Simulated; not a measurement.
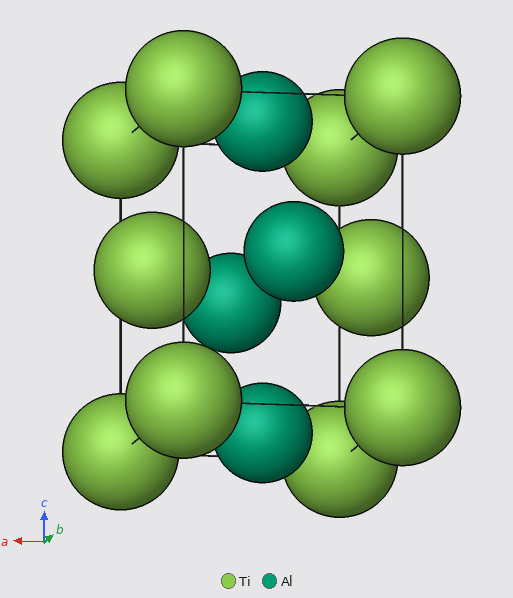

Crystal structure, spheres-only style, seen from a general direction. Thin lines show the simulation cell, with boundary atoms drawn in all their periodic places.

Full input:
```yaml
crystal:
  lattice:
    - [-3.1564740774, 0.0, 0.0]
    - [0.0, 3.1564740774, 3.1564740774]
    - [0.0, 3.1564740774, -3.1564740774]
  atoms:
    - { symbol: Ti, position: [1.0, -0.0044644533, 0.0044644533] }
    - { symbol: Ti, position: [1.0, 0.4955355467, 0.5044644533] }
    - { symbol: Al, position: [0.5, 0.5079202298, -0.0079202298] }
    - { symbol: Al, position: [0.5, 0.0079202298, 0.4920797702] }
basis:
  ecutwfc: 420
kpoints:
  mp_grid: { grid: [20, 14, 14] }
hamiltonian:
  xc: pbesol
scf:
  occupations: { method: gaussian, width: 0.15 }
output:
  forces: true
  stress: true
  eigenvalues: true
```
Run as:
```sh
dft run input.yaml --threads 2 --pin off --max-ram 5120MiB --backend cpu --events-out ev --progress --plain --runs-dir out
```

Theory: DFT PBEsol, scalar-relativistic, plane waves, PAW. Numerical settings: a cutoff energy of 420 eV, 20×14×14 k-points, Gaussian smearing of 0.15 eV, no spin polarisation.

**Metal or not?**

No gap: in this calculation bands cross the Fermi level.

**What is the pressure at this volume?**

The computed pressure is 0.3 GPa (compressed: it would expand).

The initial geometry was a structure listed in the Materials Project. The cell was then strained or its atoms displaced on purpose. A calculation with the program used it as input.

The PBEsol single point behind this (4 atoms in its input) needed 9.7 s on 2 threads of AMD EPYC 9R45 (Zen 5), with a peak memory of 1 GiB. The host was shared, so the time is rough. The program was a development build.
